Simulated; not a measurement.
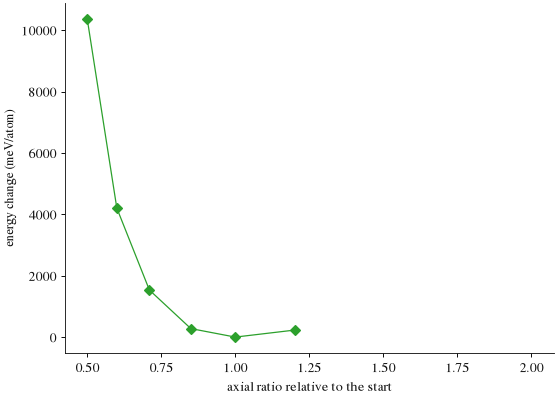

The plot gives the computed energy change against relative axial ratio for HfOs, space group Pm-3m (No. 221).

The given structure:
```yaml
crystal:
  lattice:
    - [3.23900, 0.00000, 0.00000]
    - [0.00000, 3.23900, 0.00000]
    - [0.00000, 0.00000, 3.23900]
  atoms:
    - { symbol: Hf, position: [0.00000, 0.00000, 0.00000] }
    - { symbol: Os, position: [0.50000, 0.50000, 0.50000] }
```

Method: deformation of a crystal at fixed volume, lengths along the axis scaled against those across it, fractional coordinates fixed, by plane-wave density functional theory with PAW datasets, free energies less that of the undisturbed cell; scalar-relativistic. Level: r2SCAN, no spin polarisation.

wave cutoff 500 eV; k mesh 16×16×16; occupations Gaussian; smearing width 0.15 eV; k shift (0, 0, 0) (mesh steps); start as given; path trigonal; axis direction (0.5774, 0.5774, 0.5774) (Cartesian unit vector).

The points at relative axial ratio 1.41, 1.70 and 2.00 are left out of the plot. What values does the calculation give there?

| axial ratio relative to the start | energy change (meV/atom) |
| --- | --- |
| 1.41 | 672 |
| 1.70 | 1149 |
| 2.00 | 1285 |

Keep in mind: atoms far too close at some points of the scan; reference crystal is not relaxed.

Timing: 8 of the runs behind this (r2SCAN single point; inputs of 2 atoms) needed 20 to 77 s of wall time each (median 51 s), on one thread of Arm Neoverse V1. Launch command: `dft run input.yaml --threads 1 --pin off --max-ram 2560MiB --backend cpu --events-out ev --progress --plain --runs-dir out`. The hosts were shared, so the times are rough. The program was a development build.
